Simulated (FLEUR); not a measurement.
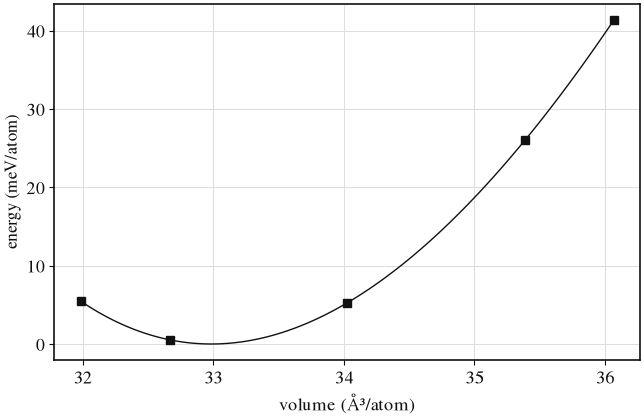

The picture above shows the energy against volume.

Method: all-electron LAPW DFT, no spin polarisation; energies at scaled volumes of the given cell, shape and fractions fixed, counted from the fit's minimum, third-order Birch-Murnaghan fit (FLEUR MaX-R8.1 (later development tree)). Level: SCAN.

### For which of these solids was it computed?
A. Pt, P6_3/mmc (No. 194)
B. TiAl, P4/mmm (No. 123)
C. Bi, C2/m (No. 12)

C, Bi: energy from 0.54 meV/atom to 41.33 meV/atom, V0 32.98 Å³/atom, B0 54.4 GPa. The others give: TiAl, energy from 2.37 meV/atom to 35.25 meV/atom, V0 16.02 Å³/atom, B0 121 GPa; Pt, energy from 1 meV/atom to 134 meV/atom, V0 15.07 Å³/atom, B0 287 GPa.

For Bi, limits of the calculation: spin-orbit coupling left out, heavy elements; the atomic fractions, and in a volume scan the shape, are frozen while scaling, which makes layered, chain and framework solids too stiff.

For Pt, limits of the calculation: spin-orbit coupling left out, heavy elements; the atomic fractions, and in a volume scan the shape, are frozen while scaling, which makes layered, chain and framework solids too stiff.

For TiAl, limits of the calculation: the atomic fractions, and in a volume scan the shape, are frozen while scaling, which makes layered, chain and framework solids too stiff.
